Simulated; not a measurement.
Input

```
crystal:
  lattice:
    - [1.765105025, -6.759281535, 0.0]
    - [1.765105025, 6.759281535, 0.0]
    - [0.0, 0.0, 3.56517397]
  atoms:
    - { symbol: Ti, position: [0.89688192, 0.10311808, 0.75] }
    - { symbol: Ti, position: [0.10311808, 0.89688192, 0.25] }
    - { symbol: Si, position: [0.55825145, 0.44174855, 0.75] }
    - { symbol: Si, position: [0.44174855, 0.55825145, 0.25] }
    - { symbol: Si, position: [0.24968518, 0.75031482, 0.75] }
    - { symbol: Si, position: [0.75031482, 0.24968518, 0.25] }
basis:
  ecutwfc: 420
kpoints:
  mp_grid: { grid: [10, 10, 10] }
hamiltonian:
  xc: pbe
scf:
  occupations: { method: gaussian, width: 0.1 }
output:
  forces: true
  stress: true
  eigenvalues: true
  write_density: true
  write_potential: true
  elf: true
  volumetric_format: npy
relax:
  adjacent_minimum: "off"
  f_tol: 0.005
  max_steps: 80
  cell: { stress_tol: 0.05 }
```

Launched as:

```sh
dft run input.yaml --threads 2 --pin off --max-ram 5120MiB --backend cpu --events-out ev --progress --plain --runs-dir out
```

Below, planes, directions and counts refer to the conventional cell (a = 3.55 Å, b = 13.56 Å, c = 3.58 Å, α = 90.00°, β = 90.00°, γ = 90.00°).

The fields are those of the relaxed geometry.

Space group Cmcm; a cell that goes back to a database of computed crystals (as listed there, or changed since), not necessarily the ambient phase; computed without spin polarisation.

Computed with an electronic-structure code, DFT PBE, scalar-relativistic, plane waves, PAW.

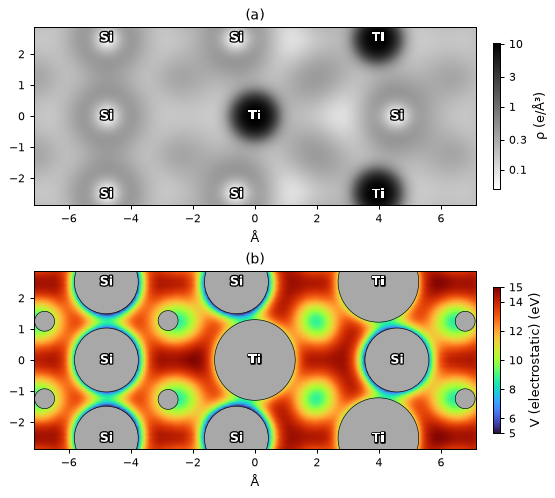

TiSi2. (a) valence charge density (pseudo); (b) electrostatic potential energy of an electron on the (101) plane of the conventional cell. Grey discs cover the atomic cores in the potential map.

In a PAW calculation such maps are meaningful between the atoms, not at the nuclei.

What does the map show?

The plane passes through Ti and Si nuclei. Ti–Si (2.59 Å): ρ is about 0.31 e/Å³ halfway. Si–Si (2.52 Å): ρ at the midpoint is about 0.39 e/Å³. Between the atoms the lowest density in this plane is 0.1 e/Å³. Outside the cores the potential energy rises away from the atoms and is highest about 1.8 Å from the nearest atoms; its zero is arbitrary.

The PBE cell relaxation behind this (6 atoms in its input) needed 2.1 min (wall time) on 2 threads of Intel Xeon Platinum 8259CL (Skylake/Cascade Lake), with a peak memory of 0.7 GiB. The host was shared, and the program was a development build.
